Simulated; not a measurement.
NiW15S32 (cell with a defect)

Input file:

```
crystal:
  lattice:
    - [0.0, 7.3617871071, -7.4744493696]
    - [6.375494652, -3.6808935536, -7.4744493696]
    - [-6.375494652, -3.6808935536, -7.4744493696]
  atoms:
    - { symbol: Ni, position: [0.9993225509, 0.2493225509, 0.7493225509], spin: 2.0 }
    - { symbol: W, position: [0.2493225509, 0.9993225509, 0.7493225509] }
    - { symbol: W, position: [0.4993225509, 0.7493225509, 0.7493225509] }
    - { symbol: W, position: [0.9993225509, 0.4993225509, 0.4993225509] }
    - { symbol: W, position: [0.7493225509, 0.4993225509, 0.7493225509] }
    - { symbol: W, position: [0.2493225509, 0.2493225509, 0.4993225509] }
    - { symbol: W, position: [0.4993225509, 0.9993225509, 0.4993225509] }
    - { symbol: W, position: [0.9993225509, 0.7493225509, 0.2493225509] }
    - { symbol: W, position: [0.7493225509, 0.7493225509, 0.4993225509] }
    - { symbol: W, position: [0.2493225509, 0.4993225509, 0.2493225509] }
    - { symbol: W, position: [0.4993225509, 0.2493225509, 0.2493225509] }
    - { symbol: W, position: [0.9993225509, 0.9993225509, 0.9993225509] }
    - { symbol: W, position: [0.7493225509, 0.9993225509, 0.2493225509] }
    - { symbol: W, position: [0.2493225509, 0.7493225509, 0.9993225509] }
    - { symbol: W, position: [0.4993225509, 0.4993225509, 0.9993225509] }
    - { symbol: W, position: [0.7493225509, 0.2493225509, 0.9993225509] }
    - { symbol: S, position: [0.5959257297, 0.8459257297, 0.3459257297] }
    - { symbol: S, position: [0.8459257297, 0.5959257297, 0.3459257297] }
    - { symbol: S, position: [0.0959257297, 0.3459257297, 0.3459257297] }
    - { symbol: S, position: [0.5959257297, 0.0959257297, 0.0959257297] }
    - { symbol: S, position: [0.3459257297, 0.0959257297, 0.3459257297] }
    - { symbol: S, position: [0.8459257297, 0.8459257297, 0.0959257297] }
    - { symbol: S, position: [0.0959257297, 0.5959257297, 0.0959257297] }
    - { symbol: S, position: [0.5959257297, 0.3459257297, 0.8459257297] }
    - { symbol: S, position: [0.3459257297, 0.3459257297, 0.0959257297] }
    - { symbol: S, position: [0.8459257297, 0.0959257297, 0.8459257297] }
    - { symbol: S, position: [0.0959257297, 0.8459257297, 0.8459257297] }
    - { symbol: S, position: [0.5959257297, 0.5959257297, 0.5959257297] }
    - { symbol: S, position: [0.3459257297, 0.5959257297, 0.8459257297] }
    - { symbol: S, position: [0.8459257297, 0.3459257297, 0.5959257297] }
    - { symbol: S, position: [0.0959257297, 0.0959257297, 0.5959257297] }
    - { symbol: S, position: [0.3459257297, 0.8459257297, 0.5959257297] }
    - { symbol: S, position: [0.7360517194, 0.9860517194, 0.4860517194] }
    - { symbol: S, position: [0.9860517194, 0.7360517194, 0.4860517194] }
    - { symbol: S, position: [0.2360517194, 0.4860517194, 0.4860517194] }
    - { symbol: S, position: [0.7360517194, 0.2360517194, 0.2360517194] }
    - { symbol: S, position: [0.4860517194, 0.2360517194, 0.4860517194] }
    - { symbol: S, position: [0.9860517194, 0.9860517194, 0.2360517194] }
    - { symbol: S, position: [0.2360517194, 0.7360517194, 0.2360517194] }
    - { symbol: S, position: [0.7360517194, 0.4860517194, 0.9860517194] }
    - { symbol: S, position: [0.4860517194, 0.4860517194, 0.2360517194] }
    - { symbol: S, position: [0.9860517194, 0.2360517194, 0.9860517194] }
    - { symbol: S, position: [0.2360517194, 0.9860517194, 0.9860517194] }
    - { symbol: S, position: [0.7360517194, 0.7360517194, 0.7360517194] }
    - { symbol: S, position: [0.4860517194, 0.7360517194, 0.9860517194] }
    - { symbol: S, position: [0.9860517194, 0.4860517194, 0.7360517194] }
    - { symbol: S, position: [0.2360517194, 0.2360517194, 0.7360517194] }
    - { symbol: S, position: [0.4860517194, 0.9860517194, 0.7360517194] }
  host:
    lattice:
      - [1.593873663, 0.9202233884, 7.4744493696]
      - [-1.593873663, 0.9202233884, 7.4744493696]
      - [0.0, -1.8404467768, 7.4744493696]
    atoms:
      - { symbol: W, position: [0.0006774491, 0.0006774491, 0.0006774491] }
      - { symbol: S, position: [0.4040742703, 0.4040742703, 0.4040742703] }
      - { symbol: S, position: [0.2639482806, 0.2639482806, 0.2639482806] }
basis:
  ecutwfc: 420
  xc_grid: 2
kpoints:
  mp_grid: { grid: [2, 2, 2], shift: [0.5, 0.5, 0.5] }
hamiltonian:
  xc: pbe
scf:
  occupations: { method: gaussian, width: 0.01 }
output:
  forces: true
  stress: false
  eigenvalues: true
  populations: true
  charged_corrections:
    defect_position: [0.99932255, 0.24932255, 0.74932255]
    epsilon: [[11.5894, 0.0, 0.0], [0.0, 11.5894, 0.0], [0.0, 0.0, 3.2073]]
  write_density: true
  write_potential: true
  elf: true
  volumetric_format: npy
magnetization:
  spin_polarized: true
relax:
  adjacent_minimum: "off"
  f_tol: 0.025
  max_steps: 45
```

Command:

```sh
dft run input.yaml --threads 4 --pin off --max-ram 10240MiB --backend cpu --events-out ev --progress --plain --runs-dir out
```

The fields are those of the run's last geometry, not of the input's.

Spin-polarised.

Theory: DFT PBE, scalar-relativistic, plane waves, PAW.

In a PAW calculation such maps are meaningful between the atoms, not at the nuclei.

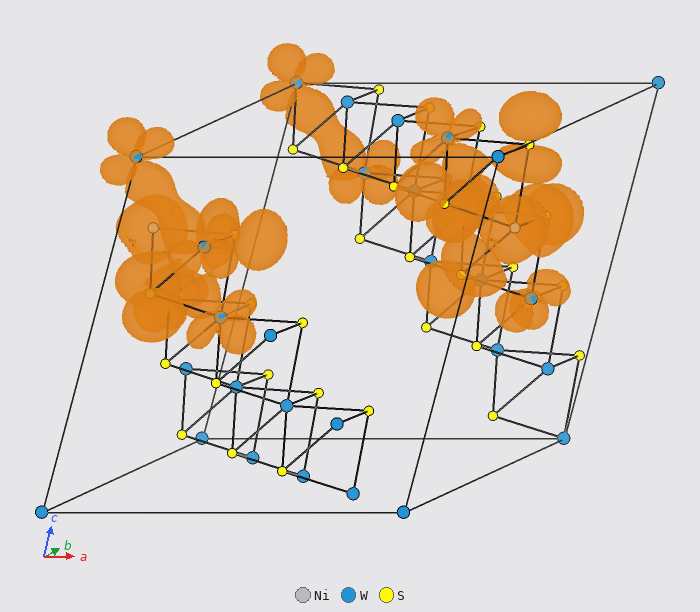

Figure 1. Isosurfaces of the spin density at +0.015 (orange) and −0.015 e/Å³ (purple), seen at an oblique angle. Sticks mark near contacts.

Q: Describe the spin distribution.

A: The largest spin moments sit on Ni: +1.3 μB in one cell of 48 atoms, with smaller moments on other sites: W (up to +0.09 μB) and S (up to +0.18 μB): with much of the spin spread outside that site. The cell of the calculation (48 atoms) carries 4.0 μB of net spin moment.

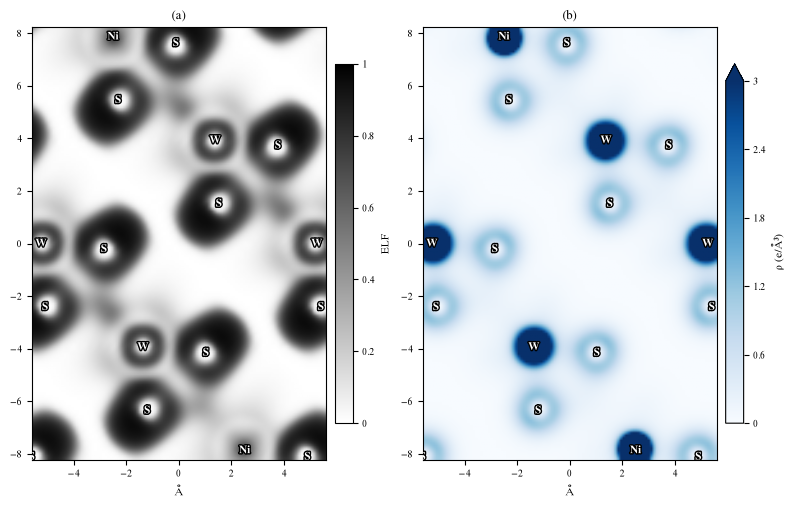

Figure 2. (a) ELF; (b) valence electron density on the (011̄) plane of the calculation cell.

Q: Interpret the plot.

A:
- The plane passes through Ni, W and S nuclei.
- W–S (2.42 Å): ρ at the midpoint is about 0.62 e/Å³; the ELF peaks at about 0.85 in the valence shell of S, 0.8 Å from its nucleus, and is about 0.50 at the midpoint.
- Ni–S (2.42 Å): the density is about 0.43 e/Å³ at the midpoint; the ELF peaks at about 0.85 in the valence shell of S, 0.8 Å from its nucleus, and is about 0.45 at the midpoint.
- Between the atoms the lowest density in this plane is 0.002 e/Å³.
- The features right at Ni and W lie inside the PAW spheres, where the map follows smoothed inner orbitals and isn't to be read closely.

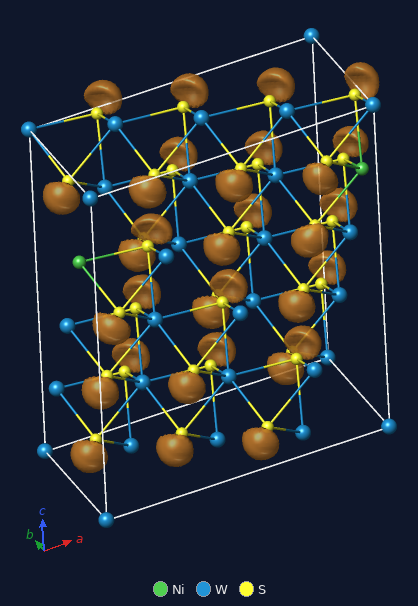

Figure 3. Isosurface of the electron localisation function at 0.9 (orange), seen slightly off an axis. Core shells and regions of very low density are left out. Sticks mark near contacts.

Q: Describe the localisation domains.

A: At this value the surface marks out 32 lobes on S, pointing away from the bonds (non-bonding electrons), counted in one cell of 48 atoms. Any copies at cell faces, edges or corners count once. Along the contacts the grid gives the following. W–S (2.40 Å): the ELF peaks at about 0.85 in the valence shell of S, 0.8 Å from its nucleus, and is about 0.50 at the midpoint.

Run time: a run of the PBE relaxation behind this (48 atoms in its input) took 5.8 min on 4 threads of Arm Neoverse V2, with a peak memory of 4.6 GiB. The machine was shared, and the program was a development build.
